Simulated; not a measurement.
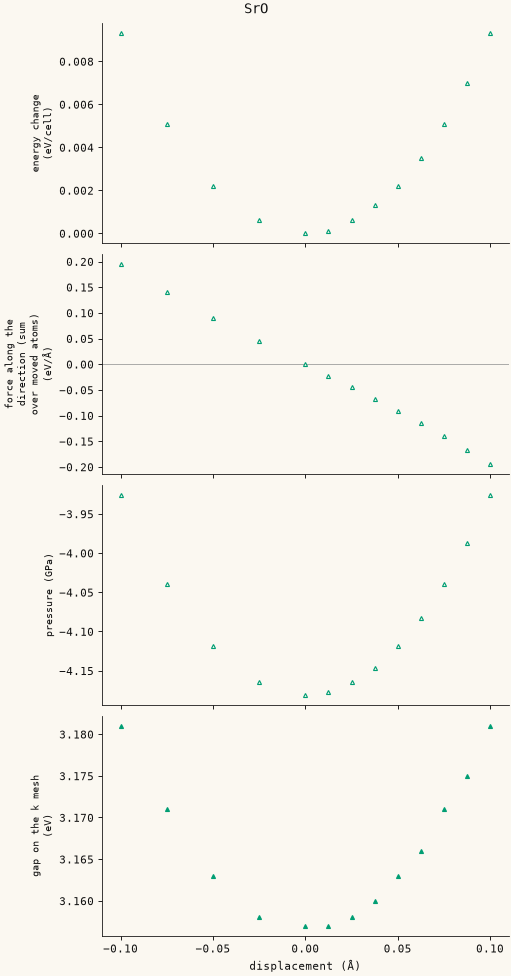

The figure shows the energy change, force along the direction (sum over moved atoms), pressure and gap on the k mesh against displacement for SrO, space group Fm-3m (No. 225).

The given structure:
```
CELL_PARAMETERS angstrom
0.00000 2.56980 2.56980
2.56980 0.00000 2.56980
2.56980 2.56980 0.00000
ATOMIC_POSITIONS crystal
Sr 0.00000 0.00000 0.00000
O 0.50000 0.50000 0.50000
```

How it was computed, with an electronic-structure code: all atoms of one element of a crystal moved along a line, all else fixed, by plane-wave density functional theory with PAW datasets, free energies less that of the undisturbed cell, pressure positive in compression; scalar-relativistic. Level: LDA, no spin polarisation.

wave cutoff 420 eV; k mesh 8×8×8; occupations Gaussian; smearing width 0.05 eV; k shift (0, 0, 0) (mesh steps); start as given; moved element Sr; direction (0, 0, −1) (Cartesian unit vector).

The points at displacement −0.075, −0.025, 0.05 and 0.1 follow from computed ones by symmetry.

Tabulate the plotted points.

```csv
displacement (Å),energy change (eV/cell),force along the direction (sum over moved atoms) (eV/Å),pressure (GPa),gap on the k mesh (eV)
-0.1000,0.0093,0.1947,-3.926,3.181
-0.0750,0.0051,0.1401,-4.039,3.171
-0.0500,0.0022,0.0906,-4.118,3.163
-0.0250,0.0006,0.0444,-4.165,3.158
0.0000,0.0000,0.0000,-4.181,3.157
0.0125,0.0001,-0.0221,-4.177,3.157
0.0250,0.0006,-0.0444,-4.165,3.158
0.0375,0.0013,-0.0672,-4.146,3.160
0.0500,0.0022,-0.0906,-4.118,3.163
0.0625,0.0035,-0.1148,-4.083,3.166
0.0750,0.0051,-0.1401,-4.039,3.171
0.0875,0.0070,-0.1666,-3.987,3.175
0.1000,0.0093,-0.1947,-3.926,3.181
```

Keep in mind: reference crystal is not relaxed.

Time and hardware: 9 of the runs behind this (LDA single point; inputs of 2 atoms) took 0.77 to 2.7 s of wall time each (median 2 s), on one thread (processor not recorded). The program was a development build.
